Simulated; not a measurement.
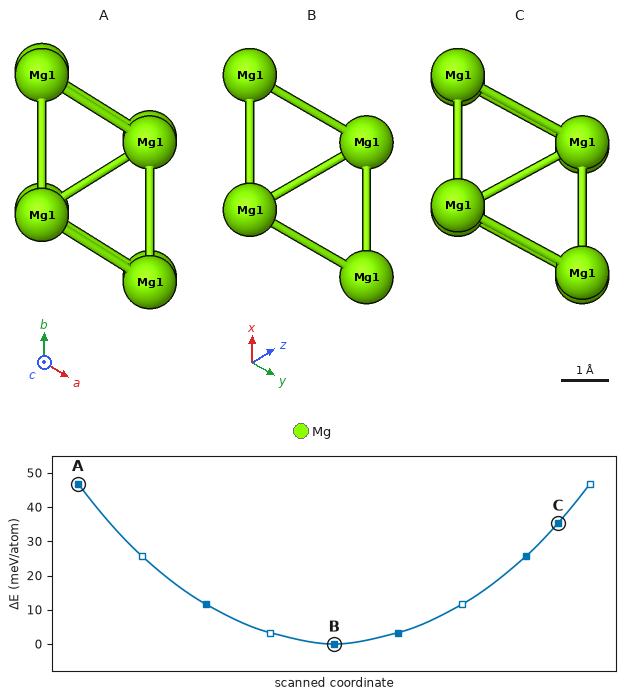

A scan of a crystal of Mg (Im-3m) along one coordinate. x, y and z are the Cartesian axes of the input. Hollow markers are points alike by symmetry, not computed again. The picture is a ball-and-stick view of the cell of the calculation, seen along the c axis.

Computed with an electronic-structure code, DFT LDA, scalar-relativistic, plane waves, PAW. Settings: plane-wave cutoff 420 eV; k-point mesh 18 × 18 × 18; occupations gaussian; smearing width 0.15 eV; no spin polarisation. Energies (free energies at the smearing named) are counted from the cell as listed in its source, which wasn't relaxed.

Q: Which coordinate changes from frame to frame?

A: The cell is strained in shear in the yz plane, with the atoms kept at their fractional coordinates. In the frames the strain is −0.15 (A), 0.00 (B), 0.1312 (C). The lowest computed point lies at the strain 0.00 (0.0 meV/atom). The end points stand at 46.9 meV/atom (−0.15) and 46.9 meV/atom (0.15). The unrelaxed reference is under a pressure of −1.2 GPa. The distortion takes the space group from Im-3m to Fmmm. At the strain −0.15 the cell of the drawing goes a 3.071 → 2.919 Å, b 3.071 → 3.226 Å, c 3.071 → 3.226 Å, α 109.5° → 113.3°.

Cost: 6 of the runs behind this (LDA single point) took 2.4 to 10 s of wall time each (median 9.7 s), on one thread (processor not recorded). The program was a development build.
